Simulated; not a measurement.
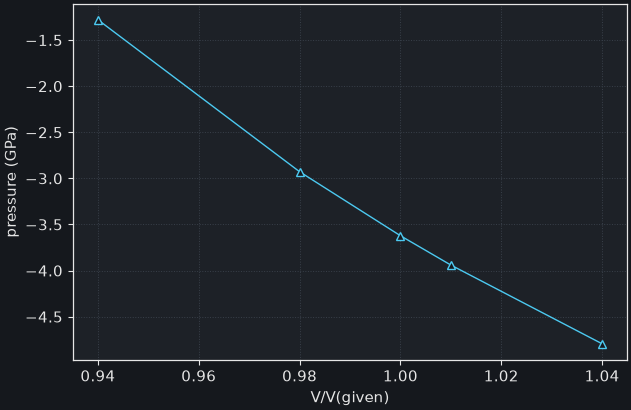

The picture above shows the pressure against V/V(given) for La₃Tl, space group Pm-3m (No. 221).

Starting cell:
```yaml
crystal:
  lattice:
    - [5.06000, 0.00000, 0.00000]
    - [0.00000, 5.06000, 0.00000]
    - [0.00000, 0.00000, 5.06000]
  atoms:
    - { symbol: La, position: [0.00000, 0.50000, 0.50000] }
    - { symbol: La, position: [0.50000, 0.00000, 0.50000] }
    - { symbol: La, position: [0.50000, 0.50000, 0.00000] }
    - { symbol: Tl, position: [0.00000, 0.00000, 0.00000] }
```

Calculation: periodic Kohn-Sham DFT of a crystal at fixed atoms, scaled to the stated factor times the given cell; pressure positive in compression. Level: LDA, no spin-orbit coupling.

method frozen-core PAW; relativity scalar; k mesh 8×8×8; occupations Fermi–Dirac; smearing width 0.08 eV; wave cutoff 420 eV; PAW set soft_2.

V(given) is 32.39 Å³/atom.

From this curve and the settings, what does the calculation give for the largest field gradient Vzz at the same points?

The largest field gradient Vzz falls from 13.995 1e21 V/m² at V/V(given) 0.94 to 10.591 1e21 V/m² at 1.04.

```json
{"V/V(given)": "0.94", "largest field gradient Vzz (1e21 V/m²)": "13.995"}
{"V/V(given)": "0.98", "largest field gradient Vzz (1e21 V/m²)": "12.578"}
{"V/V(given)": "1.00", "largest field gradient Vzz (1e21 V/m²)": "11.897"}
{"V/V(given)": "1.01", "largest field gradient Vzz (1e21 V/m²)": "11.564"}
{"V/V(given)": "1.04", "largest field gradient Vzz (1e21 V/m²)": "10.591"}
```

Note: PAW files made with PBE; field gradient without spin-orbit coupling on heavy atoms; no gap: field gradients move with the k mesh; no spin-orbit coupling on heavy atoms; the volumes run don't bracket the minimum of the energy, so any equilibrium value is extrapolated.

Time and hardware: 5 timed runs behind this (inputs of 4 atoms) needed 8.7 to 21 s of wall time each (median 11 s), on one thread of AMD EPYC 7R43 (Zen 3) or Intel Xeon 6975P-C (Granite Rapids). Launch command: `dft run input.yaml --threads 1 --pin off --max-ram 4096MiB --backend cpu --events-out ev --progress --plain --runs-dir out`. The hosts were shared, and the program was a development build.
